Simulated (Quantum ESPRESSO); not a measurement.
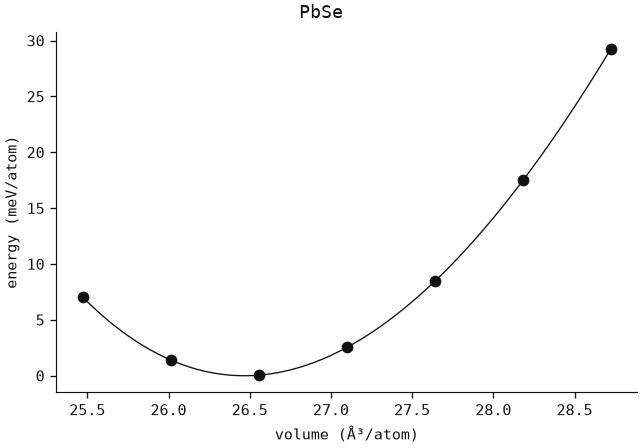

Calculation (Quantum ESPRESSO 7.5): plane-wave DFT, no spin polarisation; energies at scaled volumes of the given cell, shape and fractions fixed, counted from the fit's minimum, third-order Birch-Murnaghan fit. Level: r2SCAN.

```json
{"setting": "k mesh", "value": "5×5×5"}
{"setting": "occupations", "value": "Fermi–Dirac"}
{"setting": "smearing width", "value": "0.05 eV"}
{"setting": "potentials", "value": "SG15 PBE 1.2"}
{"setting": "wave cutoff", "value": "952.4 eV"}
{"setting": "density cutoff", "value": "3810 eV"}
```

Cell as given: a = 3.784 Å, b = 3.784 Å, c = 3.784 Å, α = 90.00°, β = 90.00°, γ = 90.00°; 2 atoms.

Caption: Energy against volume for PbSe, space group Pm-3m (No. 221).

A third-order Birch–Murnaghan fit gives V0 = 26.47 Å³/atom, B0 = 56.3 GPa and B′ = 4.3. The energy is 7.02 meV/atom at volume 25.47 Å³/atom and 29.26 meV/atom at 28.72 Å³/atom; the lowest computed point is at volume 26.56 Å³/atom (0.05 meV/atom), and no other minimum shows.

Caveats: potentials made for another functional; spin-orbit coupling left out, heavy elements.

Input file:
```
&CONTROL
  calculation = 'scf'
  prefix = 'pwscf'
  outdir = './tmp'
  pseudo_dir = './pseudo'
  tstress = .true.
  disk_io = 'nowf'
/
&SYSTEM
  ibrav = 0
  nat = 2
  ntyp = 2
  ecutwfc = 70
  nbnd = 16
  input_dft = 'r2scan'
  occupations = 'smearing'
  smearing = 'fd'
  degauss = 0.00367493
  nosym = .true.
  nr1 = 40
  nr2 = 40
  nr3 = 40
/
&ELECTRONS
  conv_thr = 1d-08
  electron_maxstep = 120
  mixing_beta = 0.5
/
ATOMIC_SPECIES
Pb   207.2000 Pb_ONCV_PBE-1.2.upf
Se    78.9710 Se_ONCV_PBE-1.2.upf
CELL_PARAMETERS angstrom
   3.7843220000    0.0000000000    0.0000000000
   0.0000000000    3.7843220000    0.0000000000
   0.0000000000    0.0000000000    3.7843220000
ATOMIC_POSITIONS crystal
Pb     0.0000000000    0.0000000000    0.0000000000
Se     0.5000000000    0.5000000000    0.5000000000
K_POINTS automatic
5 5 5 0 0 0
```

Run as:
```bash
OMP_NUM_THREADS=1 mpirun -n 2 pw.x -nk 2 -in pw.in > pw.out
```

The r2SCAN equation of state behind this (2 atoms in its input) took 4.3 min of wall time on 2 MPI ranks of Intel Xeon 6975P-C (Granite Rapids). The host was shared with other jobs, which can slow a run.
